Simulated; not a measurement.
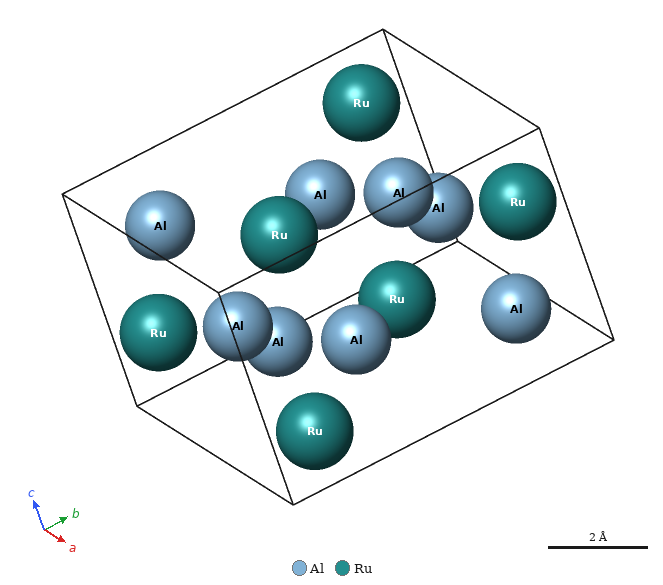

A spheres-only rendering, viewed from a general direction. The frame is the conventional unit cell; atoms at its boundary are shown with their periodic copies.

Al$_{2}$Ru, space group C2/c (No. 15), a = 4.74 Å, b = 8.77 Å, c = 4.66 Å, α = 90.00°, β = 119.05°, γ = 90.00°.

Setup: DFT PBEsol, scalar-relativistic, plane waves, PAW; a 420 eV plane-wave basis, k-points about 0.17 Å⁻¹ apart, Gaussian smearing of 0.01 eV, no spin polarisation.

How large a gap does the method give, if there is one?

Answer. A semiconductor at this level, with a gap of 0.09 eV.

Would the cell expand or shrink if it could?

Answer. The computed pressure is -4.5 GPa (stretched: it would shrink). The stress isn't hydrostatic: its largest component is 7.1 GPa in size.

Its origin is a structure listed in the Materials Project. Earlier steps of the study may have refined or changed the cell and positions. It went into a calculation with the program.

At this level of theory the cell isn't at rest (stretched, at -5 GPa), so its distances can differ from those at equilibrium, the more so the softer the solid.

Run time: the run behind this (6 atoms in its input, 2 SCF iterations) took 38 s on one thread of Arm Neoverse V2, with a peak memory of 0.69 GiB. Command: `dft run input.yaml --threads 1 --pin off --max-ram 2560MiB --backend cpu --events-out ev --progress --plain --runs-dir out`. The host was shared, so the time is rough. The program was a development build.
